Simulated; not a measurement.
**Run report: Al24SeN23 (charge +1), single-point calculation (part 2 of 2)**

Al24SeN23 (defect cell, 48 atoms in the cell, total charge +1); DFT PBE, scalar-relativistic, plane waves, PAW, spin-polarised; cutoff 420 eV, 2×2×2 k-mesh, Gaussian smearing of 0.05 eV, collinear spins. The structure derives from a Materials Project entry.

**Output, continued**
```
  k-point 0 ↑: bands = ["-37.8554", "-37.8535", "-37.8514", "-37.8341", "-37.8311", "-7.4853", "-6.5929", "-6.5680", "-5.7555", "-5.6530", "-5.4969", "-5.4710", "-5.4164", "-5.2785", "-5.2000", "-5.1988", "-5.1585", "-5.0553", "-5.0153", "-4.8955", "-4.7882", "-4.7540", "-4.7536", "-4.6659", "-4.6590", "-4.3581", "-3.8923", "-3.8127", "-3.7091", "1.8786", "1.9725", "1.9797", "2.1866", "2.4244", "2.5560", "2.6185", "2.8534", "3.1758", "3.2029", "3.3431", "3.3443", "3.4181", "3.4472", "3.4675", "3.5047", "3.5203", "3.5666", "4.2023", "4.2694", "4.3923", "4.4051", "4.5311", "4.5755", "4.7236", "4.8554", "5.0691", "5.0875", "5.1250", "5.4182", "5.4846", "5.5611", "5.6587", "5.6776", "5.7328", "5.7362", "5.9955", "6.0174", "6.0390", "6.0615", "6.0754", "6.1128", "6.1621", "6.1930", "6.1931", "6.2794", "6.2835", "6.3809", "6.4164", "6.5418", "6.8312", "6.8387", "7.3815", "7.5370", "7.5987", "7.6014", "7.6279", "7.7314", "7.7588", "7.7849", "7.8080", "7.8490", "7.8937", "7.8991", "7.9095", "7.9274", "7.9694", "8.0430", "8.1180", "8.1917", "8.2602", "9.5176", "12.4520", "12.8900", "13.2087", "13.6681", "14.0759", "14.2105", "14.2957", "14.3442", "14.4461", "14.4608", "14.4737", "14.8079", "14.8215", "14.9878", "15.0965", "15.1533", "15.1814", "15.2327", "15.3491", "15.3719", "15.5947", "15.6912", "16.3774", "16.3949", "16.4712", "16.5665", "16.8798", "16.9473", "17.0141", "17.3144", "17.3540", "17.6586", "18.0088", "18.1722", "18.1731", "18.1982", "18.2383", "18.2644", "18.3375", "18.3601", "18.4086", "18.4386", "18.5125", "18.5765", "18.5785", "18.6724", "18.6863", "18.8856", "18.9029"]
  k-point 1 ↑: bands = ["-37.8554", "-37.8535", "-37.8514", "-37.8341", "-37.8311", "-7.3215", "-7.1554", "-5.8775", "-5.7214", "-5.7157", "-5.5642", "-5.4680", "-5.3649", "-5.3623", "-5.3273", "-5.3207", "-5.1301", "-5.0551", "-4.9566", "-4.9472", "-4.9174", "-4.8239", "-4.8025", "-4.4991", "-4.4009", "-4.2724", "-4.2031", "-3.7621", "-3.6968", "2.1726", "2.2413", "2.3084", "2.5524", "2.5682", "2.5823", "2.6551", "2.7218", "2.7587", "2.7759", "2.8230", "2.8436", "3.0622", "3.1199", "3.5359", "3.6406", "3.7221", "3.7425", "4.2231", "4.2391", "4.3774", "4.4252", "4.5341", "4.7746", "4.8166", "4.9686", "5.1206", "5.1211", "5.1824", "5.4633", "5.5732", "5.5749", "5.6292", "5.6531", "5.7216", "5.7688", "5.8107", "5.9210", "5.9253", "5.9580", "6.0149", "6.0163", "6.2468", "6.3190", "6.4009", "6.5424", "6.6017", "6.6392", "6.6595", "6.8019", "7.0263", "7.0938", "7.1924", "7.2207", "7.2408", "7.4594", "7.4877", "7.4979", "7.5527", "7.6269", "7.7815", "7.8091", "7.8216", "7.8679", "7.9214", "7.9268", "7.9334", "7.9674", "7.9769", "8.1384", "9.0415", "9.1952", "12.9602", "13.3101", "13.7049", "13.7081", "13.9687", "14.1338", "14.2832", "14.4061", "14.5175", "14.5814", "14.6213", "14.7754", "14.7877", "14.8293", "14.9695", "14.9891", "15.0570", "15.1106", "15.1143", "15.1295", "15.1393", "15.2536", "15.4122", "15.4385", "16.3109", "16.5977", "17.1601", "17.2769", "17.5381", "17.7461", "17.7646", "17.7971", "17.8614", "17.9840", "18.1631", "18.3728", "18.3968", "18.4617", "18.4943", "18.5080", "18.5621", "18.6088", "18.7746", "18.8878", "18.9328", "18.9908", "19.0761", "19.1342", "19.1899"]
  k-point 2 ↑: bands = ["-37.8554", "-37.8535", "-37.8514", "-37.8341", "-37.8311", "-6.9357", "-6.8474", "-6.4562", "-6.4245", "-5.8828", "-5.8068", "-5.7292", "-5.6655", "-5.4237", "-5.3912", "-5.2394", "-5.1328", "-4.6452", "-4.5785", "-4.5583", "-4.4821", "-4.4475", "-4.3555", "-4.3386", "-4.3073", "-4.2900", "-4.2484", "-4.2305", "-4.1102", "2.1989", "2.2627", "2.3458", "2.3653", "2.3947", "2.4288", "2.7590", "2.7859", "2.9002", "2.9657", "3.1705", "3.1944", "3.3321", "3.3754", "3.4712", "3.5247", "3.6562", "3.7569", "3.8298", "3.8969", "4.0568", "4.1180", "4.3158", "4.3473", "4.8284", "4.8992", "4.9620", "5.0454", "5.0503", "5.0857", "5.5322", "5.6236", "5.7331", "5.7702", "5.8439", "5.8942", "5.9545", "6.0096", "6.0382", "6.0877", "6.1185", "6.1442", "6.2704", "6.3079", "6.4173", "6.4630", "6.4914", "6.5853", "6.6824", "6.7218", "6.7710", "6.7989", "7.0670", "7.1432", "7.1567", "7.1810", "7.4236", "7.4827", "7.5106", "7.5939", "7.6112", "7.9821", "8.0787", "8.1146", "8.2278", "8.2507", "8.2586", "8.3558", "8.4406", "8.6250", "8.6565", "8.7550", "13.0790", "13.3703", "13.6718", "13.8387", "13.9444", "14.0057", "14.1855", "14.3832", "14.4474", "14.6333", "14.7131", "14.8561", "14.9790", "15.0602", "15.0915", "15.2182", "15.2739", "15.3515", "15.4592", "15.5190", "15.6205", "15.7888", "15.9132", "15.9662", "16.6622", "16.9750", "17.0827", "17.1442", "17.3174", "17.3553", "17.4084", "17.5081", "17.5533", "17.6992", "17.7255", "17.8096", "17.9097", "17.9161", "18.0260", "18.0595", "18.2304", "18.2771", "18.3263", "18.3544", "18.3871", "18.5042", "18.7344", "18.7955", "18.8328"]
  k-point 7 ↓: bands = ["-37.8554", "-37.8535", "-37.8514", "-37.8341", "-37.8311", "-6.7043", "-6.6568", "-6.5284", "-6.4827", "-6.1746", "-5.8666", "-5.6275", "-5.6180", "-5.5195", "-5.4092", "-5.2217", "-5.1895", "-5.0479", "-4.8324", "-4.7145", "-4.6730", "-4.5318", "-4.5045", "-4.3990", "-4.3389", "-3.9815", "-3.8159", "-3.7787", "-3.7483", "1.9343", "2.0240", "2.3838", "2.4223", "2.4868", "2.5062", "2.7725", "2.8572", "3.2344", "3.2850", "3.3056", "3.4094", "3.4196", "3.4706", "3.5471", "3.5834", "3.9734", "3.9894", "4.1248", "4.1950", "4.2091", "4.3242", "4.3582", "4.3691", "4.4425", "4.4604", "4.5266", "4.5938", "4.6020", "4.6609", "4.8496", "4.9237", "5.0195", "5.1122", "5.4952", "5.7634", "5.8140", "5.8581", "6.0363", "6.0614", "6.0741", "6.2332", "6.2760", "6.3438", "6.4151", "6.4552", "6.5446", "6.5605", "6.8168", "6.8561", "7.0259", "7.0266", "7.4213", "7.4936", "7.5516", "7.5890", "7.7172", "7.7581", "7.8296", "7.8374", "7.8686", "7.8994", "7.9334", "8.0678", "8.0683", "8.1385", "8.1544", "8.1546", "8.5701", "8.6759", "8.6877", "8.8096", "12.5685", "13.1642", "13.6703", "14.0758", "14.2200", "14.3737", "14.4191", "14.7435", "14.7991", "14.8490", "14.9016", "14.9902", "15.1432", "15.2078", "15.4282", "15.8253", "15.9956", "16.1324", "16.1506", "16.1762", "16.3054", "16.3716", "16.4044", "16.4494", "16.4854", "16.6425", "16.7588", "16.7954", "16.8215", "16.8355", "16.8893", "17.0569", "17.0839", "17.1215", "17.2947", "17.3091", "17.3173", "17.4526", "17.5434", "17.7921", "17.8395", "17.9456", "18.0622", "18.2699", "18.3914", "18.3917", "18.6091", "18.6563", "18.6779"]
--- Löwdin populations: 48 sites ---
  site symbol       q [e]    m [muB]
     0     Al      1.9412     0.0000
     1     Al      1.9323     0.0000
     2     Al      1.8728    -0.0000
     3     Al      1.8727    -0.0000
     4     Al      1.8643    -0.0000
     5     Al      1.8651    -0.0000
     6     Al      1.8623    -0.0000
     7     Al      1.8623    -0.0000
     8     Al      1.8643    -0.0000
     9     Al      1.8651    -0.0000
    10     Al      1.8727    -0.0000
    11     Al      1.8728    -0.0000
    12     Al      1.9448    -0.0000
    13     Al      1.8511     0.0000
    14     Al      1.9411    -0.0000
    15     Al      1.8725     0.0000
    16     Al      1.8556    -0.0000
    17     Al      1.8423     0.0000
    18     Al      1.8594    -0.0000
    19     Al      1.8594    -0.0000
    20     Al      1.8556    -0.0000
    21     Al      1.8423     0.0000
    22     Al      1.8725     0.0000
    23     Al      1.9410    -0.0000
    24     Se     16.1686     0.0000
    25      N      6.0383     0.0000
    26      N      6.0469     0.0000
    27      N      6.0409     0.0000
    28      N      6.0502     0.0000
    29      N      6.0467     0.0000
    30      N      6.0425     0.0000
    31      N      6.0425     0.0000
    32      N      6.0502     0.0000
    33      N      6.0467     0.0000
    34      N      6.0409     0.0000
    35      N      6.0469     0.0000
    36      N      6.0282     0.0000
    37      N      6.0230     0.0000
    38      N      6.0309     0.0000
    39      N      6.0288     0.0000
    40      N      6.0386     0.0000
    41      N      6.0368     0.0000
    42      N      6.0402     0.0000
    43      N      6.0402     0.0000
    44      N      6.0386     0.0000
    45      N      6.0368     0.0000
    46      N      6.0288     0.0000
    47      N      6.0309     0.0000
  spilling = 0.009163 (of n_electrons = 202.000000)
--- Bader charges: 48 sites ---
  site symbol  charge [e]  shift [e]    m [muB]
     0     Al      2.4503     0.0010     0.0000
     1     Al      2.4478     0.0010     0.0000
     2     Al      2.4666     0.0011     0.0000
     3     Al      2.4666     0.0011     0.0000
     4     Al      2.4704     0.0011     0.0000
     5     Al      2.4704     0.0011     0.0000
     6     Al      2.4710     0.0012     0.0000
     7     Al      2.4710     0.0012     0.0000
     8     Al      2.4703     0.0011     0.0000
     9     Al      2.4705     0.0011     0.0000
    10     Al      2.4666     0.0011     0.0000
    11     Al      2.4666     0.0011     0.0000
    12     Al      2.4280     0.0014     0.0000
    13     Al      2.4734     0.0010     0.0000
    14     Al      2.4359     0.0013     0.0000
    15     Al      2.4675     0.0011     0.0000
    16     Al      2.4752     0.0013     0.0000
    17     Al      2.4796     0.0011     0.0000
    18     Al      2.4746     0.0013     0.0000
    19     Al      2.4746     0.0013     0.0000
    20     Al      2.4752     0.0013     0.0000
    21     Al      2.4796     0.0011     0.0000
    22     Al      2.4675     0.0011     0.0000
    23     Al      2.4359     0.0013     0.0000
    24     Se     -1.6912     0.0001     0.0000
    25      N     -2.4839     0.0012     0.0000
    26      N     -2.4687     0.0015     0.0000
    27      N     -2.4706     0.0015     0.0000
    28      N     -2.4683     0.0013     0.0000
    29      N     -2.4630     0.0015     0.0000
    30      N     -2.4610     0.0012     0.0000
    31      N     -2.4610     0.0012     0.0000
    32      N     -2.4684     0.0013     0.0000
    33      N     -2.4630     0.0015     0.0000
    34      N     -2.4706     0.0015     0.0000
    35      N     -2.4686     0.0015     0.0000
    36      N     -2.4199     0.0010     0.0000
    37      N     -2.4392     0.0009     0.0000
    38      N     -2.4303     0.0010     0.0000
    39      N     -2.4424     0.0009     0.0000
    40      N     -2.4511     0.0012     0.0000
    41      N     -2.4512     0.0011     0.0000
    42      N     -2.4539     0.0011     0.0000
    43      N     -2.4539     0.0011     0.0000
    44      N     -2.4511     0.0012     0.0000
    45      N     -2.4512     0.0011     0.0000
    46      N     -2.4424     0.0009     0.0000
    47      N     -2.4303     0.0010     0.0000
  estimated error of the sums over rays = 5.3e-4 e
```

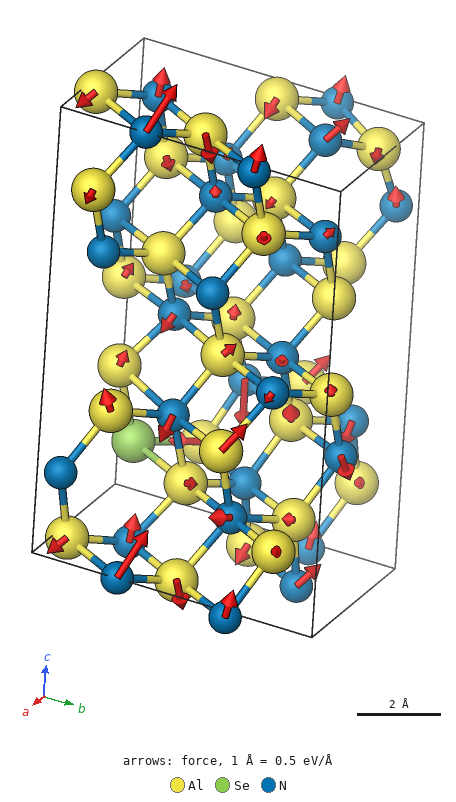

Figure 1. Forces on the atoms as red arrows (ball-and-stick view of the cell of the calculation, seen slightly off an axis); the smallest are left out. The largest act on N28, N35 (0.70 eV/Å); Al13 (0.55 eV/Å); Al16, Al23 (0.47 eV/Å); N27, N36 (0.41 eV/Å), among others. Atoms are counted from 1 in the order of the input and aren't labelled in the picture. The geometry is not a stationary point of this energy.

This output came from the following input.

**Input**
```yaml
crystal:
  lattice:
    - [-4.968174, 2.868376, 4.187563]
    - [4.968174, -2.868376, 4.187563]
    - [4.968174, 8.605129, -4.187563]
  atoms:
    - { symbol: Al, position: [0.5710423046, 0.4048729348, 0.1666886024] }
    - { symbol: Al, position: [0.0179120847, 0.85103465, 0.1666963066] }
    - { symbol: Al, position: [0.8742571997, 0.2095394826, 0.3384217952] }
    - { symbol: Al, position: [0.375797955, 0.7053698507, 0.3358836474] }
    - { symbol: Al, position: [0.2071396369, 0.0409487136, 0.5042751835] }
    - { symbol: Al, position: [0.7112378002, 0.5436882552, 0.502634516] }
    - { symbol: Al, position: [0.5420163277, 0.8739059175, 0.6665420511] }
    - { symbol: Al, position: [0.0421747935, 0.3740687304, 0.6668565639] }
    - { symbol: Al, position: [0.8695594982, 0.7033576578, 0.8291082309] }
    - { symbol: Al, position: [0.3752991638, 0.2077494665, 0.8307474366] }
    - { symbol: Al, position: [0.2066037518, 0.5361743781, -0.0024881061] }
    - { symbol: Al, position: [0.7025511867, 0.0378198387, -0.0050225452] }
    - { symbol: Al, position: [0.0789000686, 0.3170535812, 0.1667069979], spin: 0.2 }
    - { symbol: Al, position: [0.6152791961, 0.8030327451, 0.1667010109] }
    - { symbol: Al, position: [0.4790979974, 0.1206467759, 0.3622780705], spin: 0.2 }
    - { symbol: Al, position: [0.9634500083, 0.6296427864, 0.3417982541] }
    - { symbol: Al, position: [0.7959221276, 0.9569577808, 0.5049628504] }
    - { symbol: Al, position: [0.2946333557, 0.4573255908, 0.5031329457] }
    - { symbol: Al, position: [0.1261178857, 0.7871132306, 0.6641000847] }
    - { symbol: Al, position: [0.6287101878, 0.2896946163, 0.6692762168] }
    - { symbol: Al, position: [0.4576685964, 0.618687037, 0.8284412184] }
    - { symbol: Al, position: [0.9582006902, 0.1208860252, 0.830272087] }
    - { symbol: Al, position: [0.7883411886, 0.4545477511, -0.0084083552] }
    - { symbol: Al, position: [0.2835298021, 0.9250478182, -0.0288987398], spin: 0.2 }
    - { symbol: Se, position: [0.2908262176, 0.1341521139, 0.1666860014], spin: 0.2 }
    - { symbol: "N", position: [0.7924969577, 0.6309831232, 0.1667037983] }
    - { symbol: "N", position: [0.6363338848, 0.9607140073, 0.3420237723] }
    - { symbol: "N", position: [0.1291635927, 0.4665569097, 0.3415485974] }
    - { symbol: "N", position: [0.961670493, 0.7965687415, 0.5040330046] }
    - { symbol: "N", position: [0.4640399657, 0.2972574475, 0.5090308842] }
    - { symbol: "N", position: [0.2936480461, 0.6253679237, 0.6665981603] }
    - { symbol: "N", position: [0.7937543777, 0.1254697415, 0.6668091674] }
    - { symbol: "N", position: [0.6243347352, 0.4592181969, 0.829343634] }
    - { symbol: "N", position: [0.1217189481, 0.9549140915, 0.8243556998] }
    - { symbol: "N", position: [0.9543172714, 0.2917055936, -0.0081360669] }
    - { symbol: "N", position: [0.4610403954, 0.7853941532, -0.008621125] }
    - { symbol: "N", position: [0.3810798622, 0.5590375215, 0.1666983334] }
    - { symbol: "N", position: [0.862820609, 0.0446504666, 0.1667033932] }
    - { symbol: "N", position: [0.7190470538, 0.3855748364, 0.3382452703] }
    - { symbol: "N", position: [0.2098322829, 0.8742021865, 0.3391114482] }
    - { symbol: "N", position: [0.0472988186, 0.2106732196, 0.5020995622] }
    - { symbol: "N", position: [0.5445185256, 0.7071872444, 0.5017779751] }
    - { symbol: "N", position: [0.3789135511, 0.0407873633, 0.6671581834] }
    - { symbol: "N", position: [0.8784526234, 0.5403234733, 0.6662187142] }
    - { symbol: "N", position: [0.711919455, 0.8752791127, 0.8313027484] }
    - { symbol: "N", position: [0.2094425183, 0.3721085917, 0.8316188741] }
    - { symbol: "N", position: [0.0374158039, 0.7017679198, -0.0057311034] }
    - { symbol: "N", position: [0.5475051963, 0.214028197, -0.0048615827] }
magnetization:
  spin_polarized: true
total_charge: 1
basis:
  ecutwfc: 420
  fft_grid_basis: typed
kpoints:
  mp_grid: { grid: [2, 2, 2] }
hamiltonian:
  xc: pbe
  pseudopotentials: { kind: paw }
scf:
  occupations: { method: gaussian, width: 0.05 }
output:
  forces: true
  stress: false
  eigenvalues: true
  bader: true
  write_density: true
  volumetric_format: npy
  populations: true
```

Command:
```bash
dft run input.yaml --threads 4 --pin off --max-ram 10240MiB --backend cpu --events-out ev --progress --plain --runs-dir out
```

**Summary**

```tsv
quantity	value
outcome	converged
electrons treated	202
free energy	−27266.6602 eV
Fermi energy	10.985 eV
gap on the k-point mesh	2.93 eV
net moment of the cell	0.00 μB
integrated absolute moment	0.00 μB
largest force (length of the vector)	0.697 eV/Å
hardware	4 threads of Intel Xeon (Granite Rapids), 32 GiB of memory available, shared host
wall time	2.5 min (CPU time 9.9 min)
peak memory	2.2 GiB
```

**Remarks**

Warnings of the run: starting moments were lost or changed. The cell is charged and computed with a neutralising background, so its energy and pressure depend on the cell and aren't those of a real crystal.
